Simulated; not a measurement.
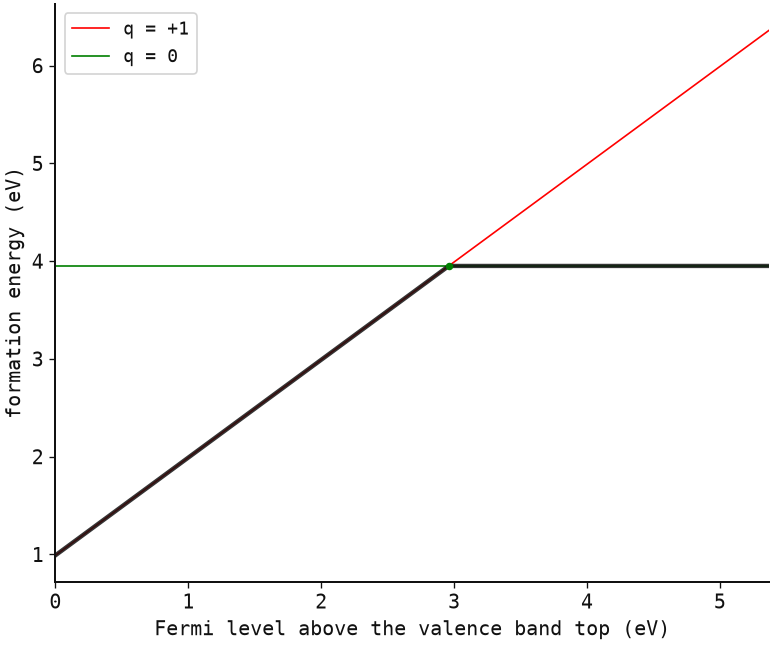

Caption: Formation energy of each charge state against the Fermi level for Nb on Hf in HfSiO₄. The thick line follows the lowest charge state; the axis spans the host's computed gap.

The stable charge changes at 2.96 eV (+1/0) above the valence band top. Of the charges run, the lowest is +1 at the valence band top, +1 at mid-gap and 0 at the conduction band bottom, 5.37 eV higher. With the Fermi level at mid-gap the formation energy is 3.7 eV against the elements' standard states.

Method: plane-wave DFT with PAW datasets, no spin-orbit coupling: charge states of a defect in a supercell, each relaxed, energies with the Fermi level at the host's valence band top, point-charge and alignment terms added, levels over that top; states with a carrier in a band of the host get no energy and no level, and a charge is named only where none of them lies lower; host gap over the whole zone. Level: PBEsol.

| setting | value |
| --- | --- |
| host atoms in supercell | 36 |
| wave cutoff | 420 eV |
| k mesh | 2×2×2 |
| k shift | (0, 0, 0) (mesh steps) |
| xc grid | 2 |
| gaussian smearing | 0.02 eV |
| start displacement | 0 Å |
| electrons started on | no chosen atoms |
| host gap | 5.37 eV |

Cell as given: a = 5.528 Å, b = 5.528 Å, c = 5.528 Å, α = 106.93°, β = 106.93°, γ = 114.68°; 12 atoms.

Limits of the calculation: no random start, atoms held to the supercell's symmetry; small supercell.

Wall-clock times with 36 atoms in the input: PBEsol single point, 7.7 s; PBEsol relaxation (2 runs), 23 to 50 s each. They ran on 8 threads of Arm Neoverse V1. Launch command: `dft run input.yaml --threads 8 --pin off --max-ram 16384MiB --backend cpu --events-out ev --progress --plain --runs-dir out`. This isn't a like-for-like benchmark. The machines were shared with other jobs. The program was a development build.
